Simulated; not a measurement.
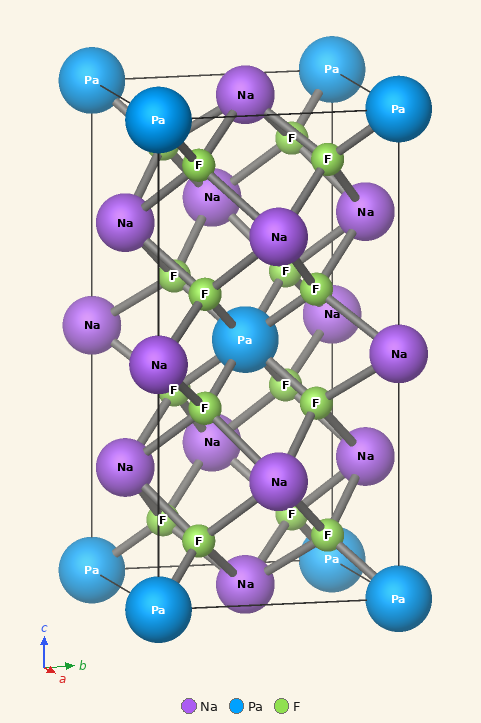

Drawn in the ball-and-stick manner and seen slightly off an axis. The wireframe shows the conventional unit cell.

Unit-cell dimensions: a = 5.536 Å, b = 5.536 Å, c = 11.028 Å, α = 90.00°, β = 90.00°, γ = 90.00°.

The composition is Na$_{3}$PaF$_{8}$.

**To which lattice type does it belong?**

Body-centred tetragonal.

**Which atoms are bonded to Pa?**

Each Pa has eight F in a cubic arrangement at about 2.2 Å.

**Is the bonded network molecular, chain-like, layered or three-dimensional?**

With all bonds counted the structure is a three-dimensional framework. Leaving out the bonds to Na, what remains is separate PaF8 groups.

The structure comes from a structure as deposited in the Crystallography Open Database. It was relaxed at fixed volume with DFT PBE, scalar-relativistic, plane waves, PAW.

Cost: the PBE fixed-volume relaxation behind this (12 atoms in its input) took 8.4 s on 8 threads (processor not recorded). The program was a development build.
